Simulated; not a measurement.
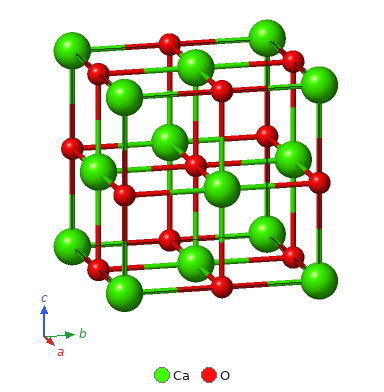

Ball-and-stick drawing of the structure, looking slightly off an axis. The lines enclose the conventional unit cell; boundary atoms appear with their images. Cell: a = 4.77 Å, b = 4.77 Å, c = 4.77 Å, α = 90.00°, β = 90.00°, γ = 90.00°.

The structure comes from a measured structure from the Crystallography Open Database, scaled to 103.9 % of the listed volume. It is drawn as it came out of a relaxation with the program, DFT, PAW plane waves, PBEsol.

Q: Caption:

A: The stoichiometry is CaO. It is face-centred cubic, space group Fm-3m (No. 225). The arrangement is known as rock salt (NaCl type). Content of the cell: 4 Ca, 4 O (Z = 4). Each Ca atom is coordinated by six O in an octahedral arrangement at about 2.4 Å. The neighbours of O are six Ca in an octahedral arrangement at about 2.4 Å. The bonds build a three-dimensional framework.

Run with an electronic-structure code, DFT, PAW plane waves, PBEsol and these settings: plane-wave cutoff 420 eV, k-points about 0.24 Å⁻¹ apart, Fermi-Dirac smearing of 0.062 eV, no spin polarisation.

Q: Is it conducting or gapped at this level?

A: An insulator at this level, with a gap of 3.60 eV on the k-mesh.

Q: Predict the Bader charges.

A: Ca +1.46 e; O -1.46 e.

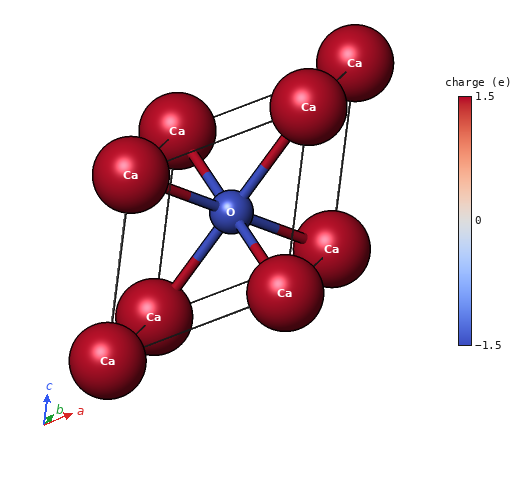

The atoms coloured by those charges. The run's cell of 2 atoms is drawn, so axes and origin can differ from the first picture.

Q: Is this the optimised geometry for these settings?

A: Yes. All forces vanish to within 0.01 eV/Å. The pressure is 0.0 GPa, close to zero.

Cost: the run behind this (2 atoms in its input) took 12 s on 2 threads (processor not recorded). Launch command: `dft run input.yaml --threads 2 --pin off --max-ram 2560MiB --backend cpu --events-out ev --progress --plain --runs-dir out`. The program was a development build.
